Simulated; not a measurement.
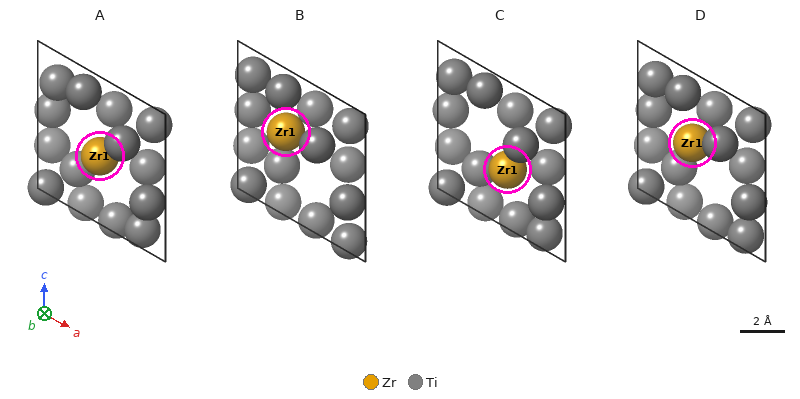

4 geometries from a converged minimum-energy path of a defect cell of composition ZrTi$_{14}$ (15 atoms in the cell), shuffled. Style: spheres-only. Shown: the simulation cell (origin moved), along the b axis. The moving atom is ringed, with any periodic copies.

All numbers below come from DFT PBE, scalar-relativistic, plane waves, PAW. Settings: plane-wave cutoff 420 eV; k-point mesh 4 × 4 × 4; Gaussian smearing 0.1 eV; 3 movable images; climbing image.

One of them is the converged climbing image. Which?

A. In order along the path, whose images run from 0 to 4: C (image 1, +0.034 eV), A (image 2, +0.107 eV), D (image 3, +0.034 eV), B (image 4, 0.000 eV). The Zr atom travels furthest, 2.56 Å from end to end, along [−1 0 1], on a straight line. At the highest image its nearest neighbour (Ti) is 2.86 Å away, against 2.91 Å at the start, and the surrounding atoms stand up to 0.50 Å off the mean of their end positions.

Limits of the set-up: the periodic images lie only 7.1 Å apart, so the values are limited by the cell's size.

Cost: 4.5 min on 4 threads of AMD EPYC 9R45 96-Core Processor (Zen 5), on a shared host, peak memory 3.2 GiB.
